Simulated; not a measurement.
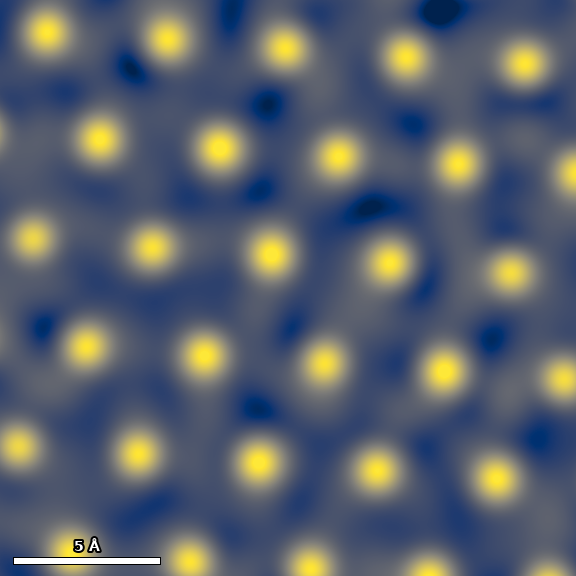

An image along [111] of one of the structures below (computed or model cells, partly hypothetical, each in its standard cell). Simulation: incoherent imaging, intensity Z^1.7 per atom, probe width 1.30 Å, thin sample. The probe carries 15 % of its weight in a tail 2.5 times as wide. The display is stretched by a gamma of 0.65; percentages refer to the linear signal. The speckle of an amorphous layer was added.

A. Cs
Space group Pm-3m (No. 221). a = 5.034 Å, b = 5.034 Å, c = 5.034 Å, α = 90.00°, β = 90.00°, γ = 90.00°
```tsv
atom	site	symmetry	x	y	z
Cs	1a	m-3m	0.0000	0.0000	0.0000
```

B. Cs
Space group Im-3m (No. 229). a = 6.287 Å, b = 6.287 Å, c = 6.287 Å, α = 90.00°, β = 90.00°, γ = 90.00°
```tsv
atom	site	symmetry	x	y	z
Cs	2a	m-3m	0.0000	0.0000	0.0000
```

C. Cu
Space group Fm-3m (No. 225). a = 3.518 Å, b = 3.518 Å, c = 3.518 Å, α = 90.00°, β = 90.00°, γ = 90.00°
```csv
atom,site,symmetry,x,y,z
Cu,4a,m-3m,0.0000,0.0000,0.0000
```

D. Cs
Space group P6/mmm (No. 191). a = 8.783 Å, b = 8.783 Å, c = 5.277 Å, α = 90.00°, β = 90.00°, γ = 120.00°
| atom | site | symmetry | x | y | z |
| --- | --- | --- | --- | --- | --- |
| Cs | 1a | 6/mmm | 0.0000 | 0.0000 | 0.0000 |
| Cs | 2d | -6m2 | 0.3333 | 0.6667 | 0.5000 |

Which structure was imaged?

Answer. A, Cs. Along [111] the projected cells are A 4.11 × 4.11 Å, 120°; B 5.13 × 5.13 Å, 120°; C 1.44 × 1.44 Å, 120°; D 4.52 × 7.94 Å, 107°. The image repeats as A does.

Structure A: the end point of a relaxation with DFT, PBE, plane waves (420 eV) with PAW, scalar-relativistic; the starting structure was generated, so it need not be a known form of this composition.

Timing: 4 timed runs behind this needed 0.95 to 47 s of wall time each, on 1 to 4 threads (processor not recorded). The program was a development build.
